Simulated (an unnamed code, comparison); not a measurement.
System: Sc₃CoC₄, space group Immm (No. 71).

Calculation (unnamed code): density functional and related methods for the ideal system with static nuclei, beside a published experiment.

The measurement: powder X-ray diffraction, Le Bail fit; arc-melted, natural-abundance carbon.

Settings: LDA: 420 eV, k mesh 14×14×14, own relaxed cell; PBE: 420 eV, k mesh 14×14×14, own relaxed cell; PBE+D3(BJ): 420 eV, k mesh 14×14×14, own relaxed cell; PBEsol: 420 eV, k mesh 14×14×14, own relaxed cell; r2SCAN: 500 eV, k mesh 14×14×14, own relaxed cell.

Describe the result: the lattice constant c (Immm, standard setting) by several levels of theory beside the measured value. The cases: LDA; PBE; PBE+D3(BJ); PBEsol; r2SCAN.

The measured value is 11.993 ± 0.004 Å. Nearest: PBE. From nearest to farthest: PBE 11.96 (−0.3 %); r2SCAN 11.92 (−0.6 %); PBE+D3(BJ) 11.85 (−1.2 %); PBEsol 11.83 (−1.4 %); LDA 11.72 (−2.3 %) (values in Å). All levels lie below the measurement.

| source | lattice constant (Å) |
| --- | --- |
| LDA | 11.72 |
| PBE | 11.96 |
| PBE+D3(BJ) | 11.85 |
| PBEsol | 11.83 |
| r2SCAN | 11.92 |
| measured | 11.99 |

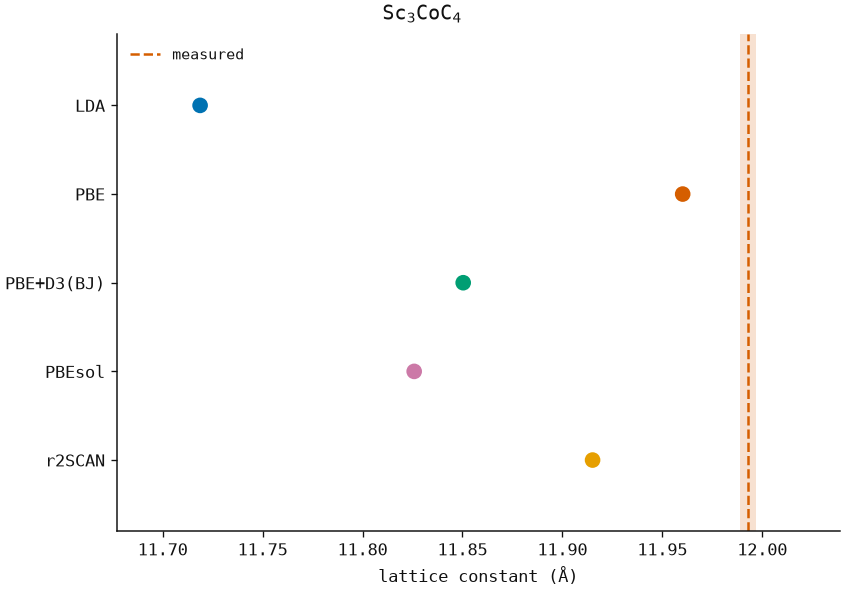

Keep in mind: about the measurement and the calculation: same cell edge of the same Immm phase, measured at unstated temperature against static nuclei; runs made as convergence tests (coarser mesh, lower cutoff, thinner slab) are left out here.

Notes kept with the whole set of runs made for this paper; some concern runs or levels that aren't shown here:
- Warning in the output of PBE, cutoff lowered to 240 eV probe on 6×6×6, PBE, cutoff lowered to 240 eV prerelax on 8×8×8, PBE, cutoff lowered to 240 eV relax on 14×14×14, PBE, cutoff lowered to 240 eV tight on 14×14×14: Warning: basis.ecutwfc = 240 eV is below the records' recommended 420 eV, and the density's cutoff is lower with it unless basis.ecutrho_ratio is high enough to keep the records' density cutoff: compare with a run at a higher cutoff
- The levels marked 'coarse k mesh' or 'cutoff lowered' are unconverged on purpose, to show what the saving costs.
- The runs used are flagged as follows: the cutoff lies below the one recommended for the datasets (PBE, cutoff lowered to 240 eV probe on 6×6×6, PBE, cutoff lowered to 240 eV prerelax on 8×8×8, PBE, cutoff lowered to 240 eV relax on 14×14×14, PBE, cutoff lowered to 240 eV tight on 14×14×14).
- The levels differ in their occupations: smearing of 0.15 eV for PBE, coarse k mesh; smearing of 0.1 eV for PBE, cutoff lowered to 240 eV, LDA, PBE, PBE+D3(BJ), PBEsol, r2SCAN.

Wall times with 8 atoms in the input, where recorded: PBE single point (3 runs), 3.9 to 5.8 s each on 1 to 2 threads; PBE cell relaxation (6 runs), 42 s to 29 min each on 1 to 2 threads; PBEsol cell relaxation, 6.1 min on 2 threads; LDA cell relaxation, 6.2 min on 2 threads; PBE+D3(BJ) cell relaxation, 6.2 min on 2 threads; r2SCAN cell relaxation, 11 min on 2 threads. They ran on various Arm Neoverse and Intel Xeon processors. Launch command of the longest: `dft run input.yaml --threads 1 --pin off --max-ram 2560MiB --backend cpu --events-out ev --progress --plain --runs-dir out`. The times give a sense of scale, and aren't a controlled comparison. The hosts were shared with other jobs. The unnamed code was a development build.
